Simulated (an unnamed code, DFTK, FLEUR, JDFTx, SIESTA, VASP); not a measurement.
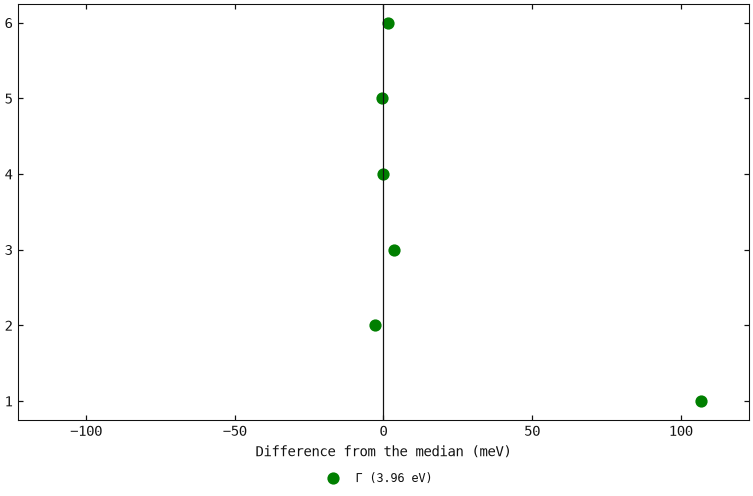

Lowest conduction level at Γ, counted from the valence-band top at Γ, for rocksalt KI, space group Fm-3m (No. 225), 2 atoms in the primitive cell; cubic a = 7.066 Å. Six programs ran PBE (no spin polarisation, no spin-orbit coupling) on the same cell and 7×7×7 k mesh. The plot shows each result less the median of the plane-wave and all-electron runs, which the legend gives.

### The programs are unnamed-code LAPW, DFTK, FLEUR, JDFTx, SIESTA and VASP. Which number lies farthest out, and which program is it likely to be?

Number 1, off by +107 meV at Γ; it is SIESTA (local basis). The numbers: 1 SIESTA; 2 JDFTx; 3 unnamed-code LAPW; 4 VASP; 5 DFTK; 6 FLEUR.

The plane-wave and all-electron programs (FLEUR, DFTK, VASP, JDFTx and unnamed-code LAPW) agree within 7 meV at this point. SIESTA departs by +107 meV (at Γ).

```csv
program,kind,valence electrons,Γ (eV)
SIESTA,local basis,16,4.070
JDFTx,plane waves,16,3.960
unnamed-code LAPW,all-electron,–,3.966
VASP,plane waves,16,3.963
DFTK,plane waves,16,3.962
FLEUR,all-electron,–,3.964
```

Settings. PseudoDojo 0.4 standard (PBE files), Fermi-Dirac smearing of 0.05 eV (SIESTA 5.4.2). PseudoDojo-SR-PBE-0.5-standard with smoothed tails, 1007 eV cutoff, Fermi-Dirac smearing of 0.05 eV (JDFTx). all-electron LAPW, Fermi-Dirac smearing of 0.05 eV (unnamed code). VASP PAW PBE potentials, release 64 (I, K_sv), 520 eV cutoff, Fermi-Dirac smearing of 0.05 eV (VASP 6.6.1). dojo.nc.sr.pbe.v0_4_1.standard.upf (PBE), 1007 eV cutoff, Fermi-Dirac smearing of 0.05 eV (DFTK 0.8.2). all-electron, Fermi-Dirac smearing of 0.05 eV (FLEUR MaX-R8.1 (later development tree)).

Spin-orbit coupling is left out, which matters for I. LDA, GGA and most meta-GGA functionals understate gaps. SIESTA: the basis of atomic orbitals isn't converged, which shifts gaps and empty levels.

Time and hardware:

- unnamed code: 4.2 s of wall time on 1 thread of an Arm Neoverse V1, started by `dft run input.yaml --threads 1 --pin off --max-ram 3072MiB --backend cpu --events-out ev --progress --plain --runs-dir out`.
- DFTK: 1 thread of an Intel Xeon 6975P-C (Granite Rapids), started by `julia --threads=1 run.jl`.
- FLEUR: 1 thread of an Arm Neoverse V1, started by `inpgen -f crystal.txt -profile fastHighL; fleur_MPI`.
- JDFTx: 1 thread of an Arm Neoverse V1, started by `jdftx -c 1 -i KI.in -o KI.out`.
- SIESTA: 1 thread of an Arm Neoverse V2, started by `siesta < KI.fdf > KI.out 2>&1`.
- VASP: 1 core of an Intel Xeon Platinum 8488C (Sapphire Rapids), started by `mpirun -np 1 vasp_std > vasp.out`.

Time is that of a single run on a shared host, so it is rough. Time includes anything else that the run computed. The unnamed code was a development build.
